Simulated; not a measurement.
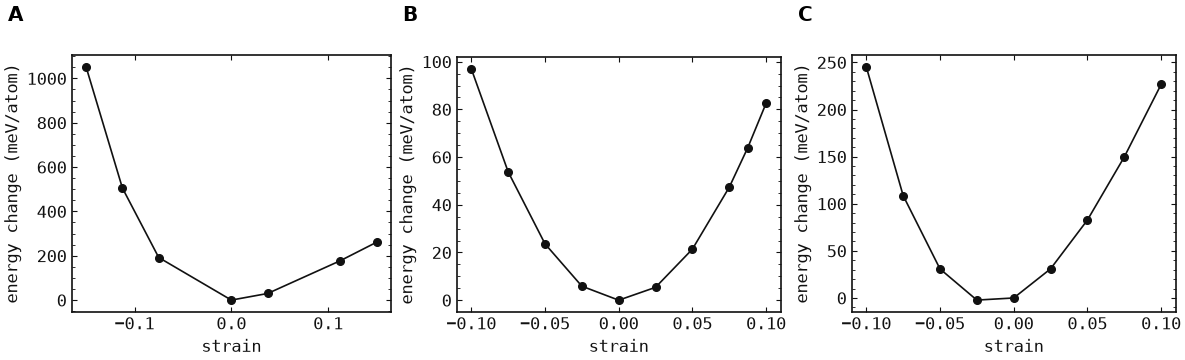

Each panel shows the energy change against strain for one of these solids: GaP, F-43m (No. 216), 20.2 Å³/atom, strain pattern [1, 0, 0, 0, 0, 0]; Ge, Cmmm (No. 65), 19.6 Å³/atom, strain pattern [1, 1, 0, 0, 0, 0]; TaN, Fm-3m (No. 225), 10.6 Å³/atom, strain pattern [0, 1, 0, 0, 0, 0].

Calculation: homogeneous strain of a crystal along one Voigt pattern with engineering shear, fractional coordinates fixed, by plane-wave density functional theory with PAW datasets, free energies less that of the undisturbed cell, pressure positive in compression; scalar-relativistic. Level: r2SCAN, no spin polarisation.

Q: Which panel belongs to which solid?

A: A is TaN (energy change from 0 meV/atom to 1051 meV/atom); B is GaP (energy change from 0.00 meV/atom to 96.98 meV/atom); C is Ge (energy change from −2 meV/atom to 245 meV/atom).

For GaP, limits of the calculation: reference crystal is not relaxed.

For Ge, limits of the calculation: reference crystal is not relaxed.

Time and hardware: 25 of the runs behind this (r2SCAN single point) took 6.7 to 47 s of wall time each (median 21 s), on one thread of various AMD EPYC, Arm Neoverse and Intel Xeon processors. The hosts were shared, so the times are rough. The program was a development build.
